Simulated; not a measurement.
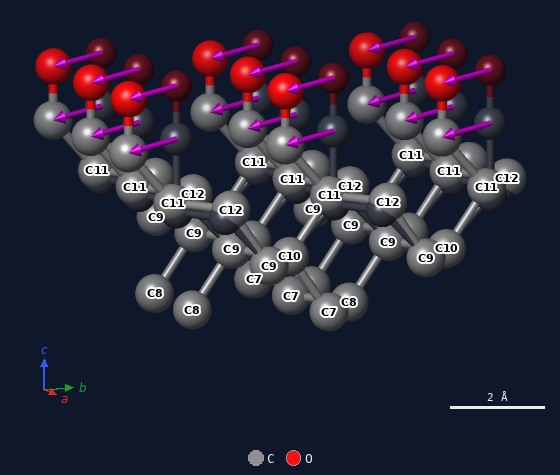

A constrained relaxation of a slab of composition C$_{13}$O (cut from the Fd-3m phase). The starting structure is drawn faded, the final one solid; purple arrows show the displacements, at their true length.

A ball-and-stick model of the atoms within 5.0 Å of the atom that moves most (axes of the 3 × 2 repeat of the cell, outlined in the plane, without the vacuum), seen slightly off an axis.

Case: CO put at a top C site. The slab is the (1 1 0) face of C with CO on it. 6 atoms are held fixed.

Computed with DFT PBEsol, scalar-relativistic, plane waves, PAW. Settings: plane-wave cutoff 420 eV; k-point mesh 11 × 8 × 1; occupations gaussian; smearing width 0.05 eV; no spin polarisation; dipole correction; atoms relaxed in a fixed cell; force threshold 0.03 eV/Å; at most 70 steps.

> Describe the change and its energy.

The atom that moves furthest is a C atom (1.12 Å at 77° to the normal (−c side)). By element the largest moves are C 1.12 Å, O 1.11 Å. The lattice vectors keep their values. Near-neighbour distances that change, for instance: C–C 1.428 → 1.539 Å, C–C 1.473 → 1.570 Å, C–C 1.580 → 1.519 Å, C–C 1.588 → 1.535 Å. Bond angles that change, for instance: C–C–O 180.0° → 138.0°, C–C–C 135.7° → 103.2°, C–C–C 90.0° → 112.9°. Over 11 accepted moves (12 points after the start) the energy falls by 1.779 eV per cell of the calculation. Largest force component left free by the constraints: 4.7 eV/Å at the start, 0.014 eV/Å at the end. The line search rejected the trial step at point 9 of the run, counted from 0.

Limits of the set-up: the periodic images lie only 2.5 Å apart, so the values are limited by the cell's size.

The PBEsol relaxation behind this (14 atoms in its input) needed 19 min of wall time on one thread of Intel Xeon at 2.5 GHz (Skylake/Cascade Lake), with a peak memory of 0.55 GiB. Launch command: `dft run input.yaml --threads 1 --pin off --max-ram 2560MiB --backend cpu --events-out ev --progress --plain --runs-dir out`. The host was shared, so the time is rough. The program was a development build.
